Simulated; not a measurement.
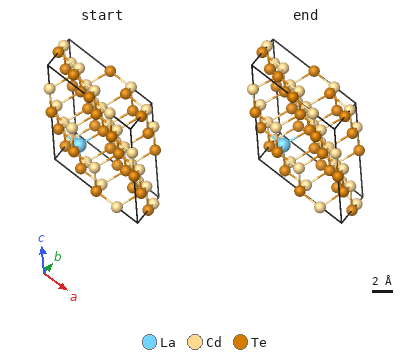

The structure of a defect cell of composition LaCd15Te16 before (left) and after (right) a relaxation, at one scale.

A ball-and-stick model of the cell of the calculation (origin shifted), seen slightly off an axis.

All numbers below come from DFT PBEsol, scalar-relativistic, plane waves, PAW.

Input
```yaml
crystal:
  lattice:
    - [6.4910891337, -6.4910891337, 6.4910891337]
    - [-6.4910891337, 6.4910891337, 6.4910891337]
    - [-6.4910891337, -6.4910891337, -6.4910891337]
  atoms:
    - { symbol: La, position: [0.25, 0.25, 0.5], spin: 0.2 }
    - { symbol: Cd, position: [0.5, 0.25, 0.25] }
    - { symbol: Cd, position: [0.75, 0.25, 0.0] }
    - { symbol: Cd, position: [0.0, 0.5, 0.5] }
    - { symbol: Cd, position: [0.25, 0.5, 0.25] }
    - { symbol: Cd, position: [1.0, 0.25, 0.75] }
    - { symbol: Cd, position: [0.75, 0.75, 0.5] }
    - { symbol: Cd, position: [0.5, 0.5, 0.0] }
    - { symbol: Cd, position: [0.75, 0.5, 0.75] }
    - { symbol: Cd, position: [0.0, 0.75, 0.25] }
    - { symbol: Cd, position: [0.5, 0.0, 0.5] }
    - { symbol: Cd, position: [0.25, 0.75, 0.0] }
    - { symbol: Cd, position: [0.75, 0.0, 0.25] }
    - { symbol: Cd, position: [0.5, 0.75, 0.75] }
    - { symbol: Cd, position: [0.0, 0.0, 0.0] }
    - { symbol: Cd, position: [0.25, 0.0, 0.75] }
    - { symbol: Te, position: [0.25, 0.0, 0.5], spin: 0.2 }
    - { symbol: Te, position: [0.5, 0.0, 0.25] }
    - { symbol: Te, position: [0.75, 0.0, 0.0] }
    - { symbol: Te, position: [0.0, 0.25, 0.5], spin: 0.2 }
    - { symbol: Te, position: [0.25, 0.25, 0.25], spin: 0.2 }
    - { symbol: Te, position: [0.0, 0.0, 0.75] }
    - { symbol: Te, position: [0.75, 0.5, 0.5] }
    - { symbol: Te, position: [0.5, 0.25, 0.0] }
    - { symbol: Te, position: [0.75, 0.25, 0.75] }
    - { symbol: Te, position: [0.0, 0.5, 0.25] }
    - { symbol: Te, position: [0.5, 0.75, 0.5] }
    - { symbol: Te, position: [0.25, 0.5, 0.0] }
    - { symbol: Te, position: [0.75, 0.75, 0.25] }
    - { symbol: Te, position: [0.5, 0.5, 0.75], spin: 0.2 }
    - { symbol: Te, position: [0.0, 0.75, 0.0] }
    - { symbol: Te, position: [0.25, 0.75, 0.75] }
  host:
    lattice:
      - [0.0, 3.2455445669, 3.2455445669]
      - [3.2455445669, 0.0, 3.2455445669]
      - [3.2455445669, 3.2455445669, 0.0]
    atoms:
      - { symbol: Cd, position: [0.0, 0.0, 0.0] }
      - { symbol: Te, position: [0.25, 0.25, 0.25] }
basis:
  ecutwfc: 420
  xc_grid: 2
kpoints:
  mp_grid: { grid: [2, 2, 2], shift: [0.5, 0.5, 0.5] }
hamiltonian:
  xc: pbesol
scf:
  occupations: { method: gaussian, width: 0.02 }
  lower_state_search: "off"
output:
  forces: true
  stress: false
  eigenvalues: true
  populations: true
  charged_corrections:
    defect_position: [0.25, 0.25, 0.5]
    epsilon: [[11.9721, 0.0, 0.0], [0.0, 11.9721, 0.0], [0.0, 0.0, 11.9721]]
  write_density: true
  write_potential: true
  elf: true
  volumetric_format: npy
magnetization:
  spin_polarized: true
relax:
  adjacent_minimum: "off"
  f_tol: 0.03
  max_steps: 40
```

Launched with:
```bash
dft run input.yaml --threads 8 --pin off --max-ram 16384MiB --backend cpu --events-out ev --progress --plain --runs-dir out
```

Question: What changed between the two?

Answer: After 3 geometry steps the energy has fallen by 0.973 eV per cell of the calculation. The largest force component goes from 1.2 to 0.0049 eV/Å. The largest moves, 0.25 Å, are those of Te17, Te20, Te21 and Te30. Te30 goes along [1 1 1]. By element the largest moves are Te 0.25 Å, Cd 0.09 Å. La stays in place. The cell doesn't change. Near-neighbour distances that change, for instance: La1–Te17 2.811 → 3.057 Å, Cd10–Te26 2.811 → 2.788 Å, Cd10–Te17 2.811 → 2.821 Å. Among the angles between lasting bonds that change: Te19–Cd14–Te30 109.5° → 104.0°, La1–Te17–Cd10 109.5° → 105.2°, Cd10–Te17–Cd11 109.5° → 113.3°. The program noted that the starting moments weren't kept. Cost: 3.7 min on 8 threads of Arm Neoverse V2, with other jobs on the host, peak memory 6.6 GiB.
